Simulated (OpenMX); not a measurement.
# TiTe₂: 7 runs along one coordinate

System: TiTe₂ (P-3m1, 3 atoms in the cell).
Method: Kohn-Sham DFT of a periodic cell, LDA, OpenMX 2013 LDA set, no spin polarisation (OpenMX 3.8.5).

The 7 runs differ only in the geometry, by an even scaling of the cell at fixed fractional positions. The structure derives from an entry of the Crystallography Open Database.

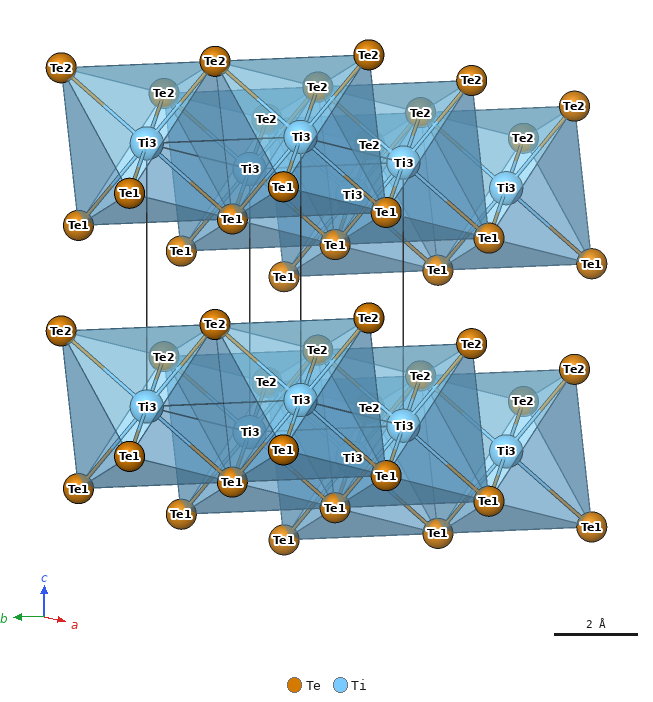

Figure 1. The structure of run 4 (polyhedral view of the cell of the calculation, repeated 2 × 1 × 1, seen at an oblique angle; polyhedra are completed across the faces of the cell; atoms are numbered from 1 in the order of the input). An atom can appear more than once, as a periodic image.

**Input of run 4**
```
System.CurrrentDirectory             ./
System.Name                          TiTe2
DATA.PATH                            ./DFT_DATA13
level.of.stdout                      1
level.of.fileout                     1
Species.Number                       2
<Definition.of.Atomic.Species
  Te  Te7.0-s3p2d2f1         Te_CA13
  Ti  Ti7.0-s3p2d2           Ti_CA13
Definition.of.Atomic.Species>

Atoms.Number                         3
Atoms.SpeciesAndCoordinates.Unit     FRAC
<Atoms.SpeciesAndCoordinates
    1  Te    0.3333333333    0.6666666667    0.7372000000   8.000  8.000
    2  Te    0.6666666667    0.3333333333    0.2628000000   8.000  8.000
    3  Ti    0.0000000000    0.0000000000    0.0000000000   6.000  6.000
Atoms.SpeciesAndCoordinates>

Atoms.UnitVectors.Unit               Ang
<Atoms.UnitVectors
     3.7770000000    0.0000000000    0.0000000000
    -1.8885000000    3.2709779501    0.0000000000
     0.0000000000    0.0000000000    6.4980000000
Atoms.UnitVectors>

scf.XcType                           LDA
scf.SpinPolarization                 off
scf.ElectronicTemperature            580.226
scf.energycutoff                     500.0
scf.maxIter                          100
scf.EigenvalueSolver                 band
scf.Kgrid                            9 9 5
scf.Mixing.Type                      rmm-diisk
scf.Init.Mixing.Weight               0.05
scf.Min.Mixing.Weight                0.001
scf.Max.Mixing.Weight                0.3
scf.Mixing.History                   25
scf.Mixing.StartPulay                8
scf.criterion                        1.0e-8
scf.stress.tensor                    on
MD.Type                              nomd
Band.dispersion                      on
Band.Nkpath                          9
<Band.kpath
    9   0.000000  0.000000  0.000000    0.500000  0.000000  0.000000  G M
    5   0.500000  0.000000  0.000000    0.333333  0.333333  0.000000  M K
   10   0.333333  0.333333  0.000000    0.000000  0.000000  0.000000  K G
    4   0.000000  0.000000  0.000000    0.000000  0.000000  0.500000  G A
    9   0.000000  0.000000  0.500000    0.500000  0.000000  0.500000  A L
    5   0.500000  0.000000  0.500000    0.333333  0.333333  0.500000  L H
   10   0.333333  0.333333  0.500000    0.000000  0.000000  0.500000  H A
    4   0.500000  0.000000  0.500000    0.500000  0.000000  0.000000  L M
    4   0.333333  0.333333  0.000000    0.333333  0.333333  0.500000  K H
Band.kpath>
```

Command:
```bash
openmx TiTe2.dat -nt 1 > TiTe2.std
```

Run 6 has the same physical settings and fractional positions; its lattice vectors (Å) are:
```
   3.826703    0.000000    0.000000
  -1.913352    3.314022    0.000000
   0.000000    0.000000    6.583510
```

**Results, with one run withheld**

| run | volume per atom (Å³) | free energy per atom, from the lowest run given (meV) |
| --- | --- | --- |
| 1 | 25.154 | 0.00 |
| 2 | 25.689 | 0.35 |
| 3 | 26.225 | 5.90 |
| 4 | 26.760 | 16.02 |
| 5 | 27.295 | 30.17 |
| 6 | 27.830 | ? |
| 7 | 28.365 | 69.10 |

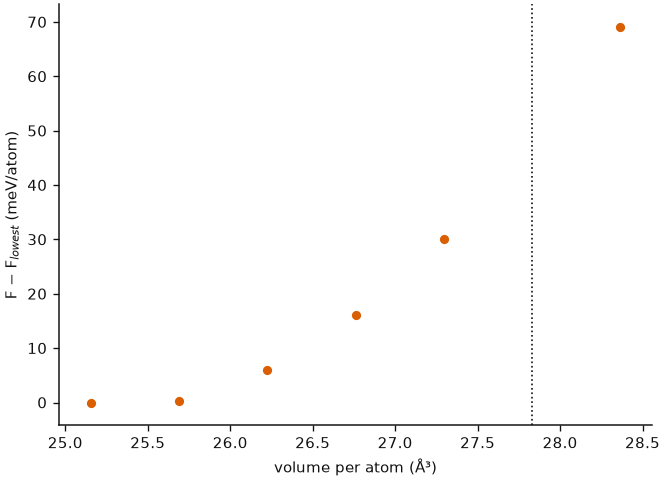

Figure 2. Free energy per atom of the runs given; the dotted line marks run 6.

Estimate the energy of run 6 from the others.

A cubic polynomial in V^(−2/3) (the Birch–Murnaghan form), fitted to the 6 runs given, misses them by at most 0.02 meV per atom. With x = V^(−2/3) − 0.11237 Å⁻², it reads F = 11.471 − 6999.4 x + 1.0148e+06 x² + 2.0818e+06 x³ (meV per atom). At run 6 it gives 48.02 meV per atom, and the run itself gives 48.01. The fit has its minimum at 25.382 Å³ per atom, where V d²F/dV² gives 77.9 GPa. Cell shape and fractional positions are held, so this is the stiffness under even scaling; the relaxed bulk modulus wasn't computed and can be far lower in a crystal of layers, chains or molecules like this one.

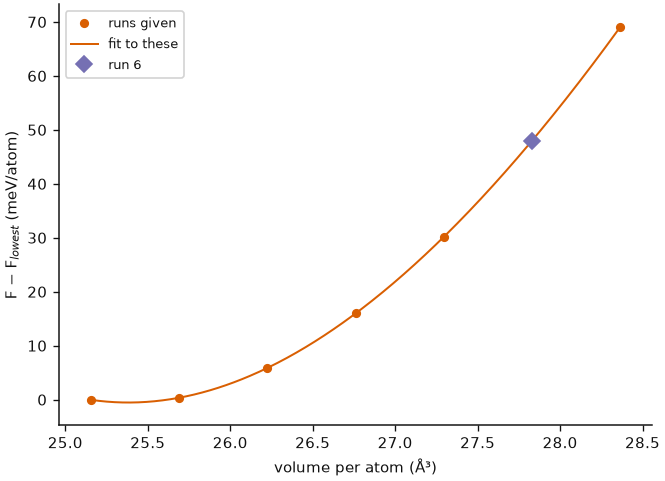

Figure 3. The fit and the withheld run.

**Some lines of the output (run 6)**
```
[...]
  Cell_Volume =    563.422459314293 (Bohr^3)
        Total energy (Hartree) at MD = 1
   kloop=0
   kloop=1
   kloop=202
```

Notes: Points of doubt noted for this run: few d functions beyond semicore. With a small basis of atomic orbitals these values can differ much from converged plane-wave results.

Wall times with 3 atoms in the input: LDA single point (6 runs), 2.2 to 2.9 min each; LDA band structure, 2.7 min. They ran on one thread of Arm Neoverse V2. This isn't a like-for-like benchmark. The hosts were shared with other jobs.
